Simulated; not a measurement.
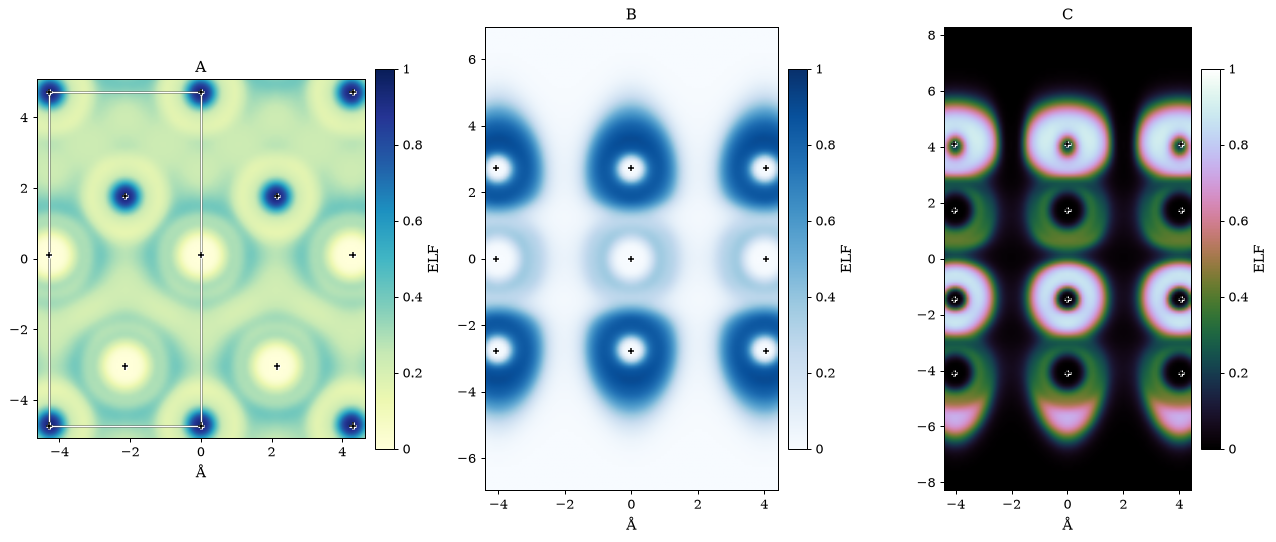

The ELF of 3 systems, each on a plane through atoms (crosses mark nuclei in the plane).

All numbers below come from DFT PBEsol, scalar-relativistic, plane waves, PAW.

System 1: Sn₃S₃Cl (slab), the (010) plane of the calculation cell, a cut from vacuum to vacuum. The program warned that a starting moment wasn't kept; spin-polarised, but the moments vanished.

System 2: Cu₃Sn, the (110) plane of the conventional cell. Space group P6₃/mmc; a structure from a database of computed crystals, not necessarily the ambient phase; computed without spin polarisation.

System 3: SnS (slab), the (100) plane of the calculation cell, a cut from vacuum to vacuum. 

Which map belongs to which system?

Panel A is system 2, Cu₃Sn: the plane holds Cu and Sn. Cu–Sn (2.72 Å): the ELF is about 0.35 at the midpoint. Panel B is system 3, SnS: the plane holds S and Sn. Sn–S (2.74 Å): the ELF peaks at about 0.85 in the valence shell of S, 0.9 Å from its nucleus, and drops to about 0.30 between the two atoms. Panel C is system 1, Sn₃S₃Cl: the plane holds Sn, S and Cl. Sn–Cl (2.34 Å): the ELF peaks at about 0.80 in the valence shell of Cl, 0.8 Å from its nucleus, and is about 0.45 at the midpoint.

Wall time of the runs: PBEsol cell relaxation (8 atoms), 71 s; PBEsol relaxation (2 runs, 6 to 7 atoms), 32 s to 2 min each. They ran on 2 threads of Arm Neoverse V2. Launch command: `dft run input.yaml --threads 2 --pin off --max-ram 5120MiB --backend cpu --events-out ev --progress --plain --runs-dir out`. Each time covers all that its run computed. The hosts were shared, and the program was a development build.
